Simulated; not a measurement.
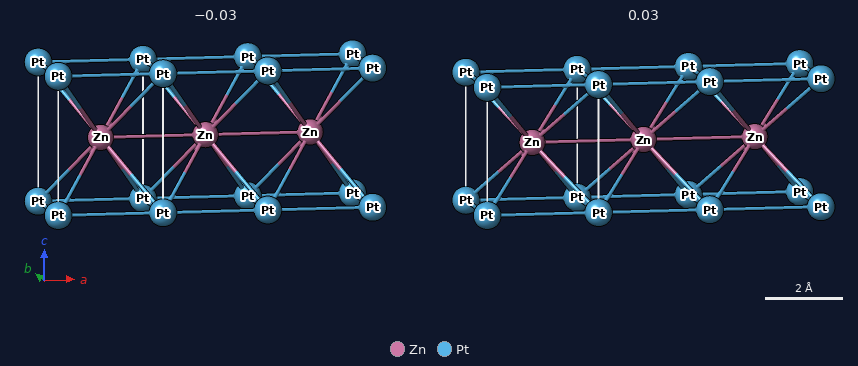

Crystalline ZnPt (set up in P4/mmm), under biaxial strain in the a–b plane (c relaxed, atoms fixed by symmetry), with energies (extrapolated to zero smearing) counted from the relaxed crystal, which is the row at zero. The picture shows the first and the last member. The picture is a ball-and-stick view of the cell of the calculation, repeated 3 × 1 × 1 with one cell outlined, seen slightly off an axis.

Computed with an electronic-structure code: DFT PBE, scalar-relativistic, plane waves, PAW. Settings: plane-wave cutoff 420 eV; k-point mesh 14 × 14 × 12; occupations gaussian; smearing width 0.1 eV; no spin polarisation; force threshold 0.008 eV/Å.

```json
{"strain": "−0.03", "energy (meV/atom)": "17.22", "a (Å)": "2.791", "c (Å)": "3.674"}
{"strain": "−0.02", "energy (meV/atom)": "7.34", "a (Å)": "2.820", "c (Å)": "3.625"}
{"strain": "−0.01", "energy (meV/atom)": "1.87", "a (Å)": "2.849", "c (Å)": "3.575"}
{"strain": "0.0", "energy (meV/atom)": "0.00", "a (Å)": "2.877", "c (Å)": "3.525"}
{"strain": "0.01", "energy (meV/atom)": "?", "a (Å)": "?", "c (Å)": "?"}
{"strain": "0.02", "energy (meV/atom)": "6.28", "a (Å)": "2.935", "c (Å)": "3.429"}
{"strain": "0.03", "energy (meV/atom)": "13.44", "a (Å)": "2.964", "c (Å)": "3.381"}
```

**One row is withheld. What does the calculation give there?**

A parabola through three neighbouring rows (0.0, 0.02, 0.03) gives, with Lagrange weights, (0.3333)(0.00) + (1.0000)(6.28) + (−0.3333)(13.44) = 1.80 meV/atom. The calculation gives 1.65 meV/atom (a = 2.906 Å, c = 3.477 Å). The estimate is 0.15 meV/atom too high. From the first member to the last: Pt–Pt 2.791 → 2.964 Å, Zn–Zn 2.791 → 2.964 Å.

The whole series:

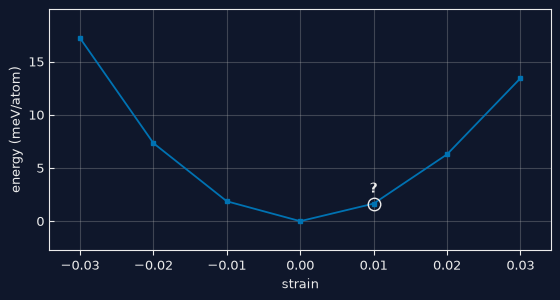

Wall-clock times with 2 atoms in the input, where recorded: PBE single point, 6.2 s; PBE cell relaxation (6 runs), 22 to 31 s each. They ran on one thread (processor not recorded). The times give a sense of scale, and aren't a controlled comparison. The program was a development build.
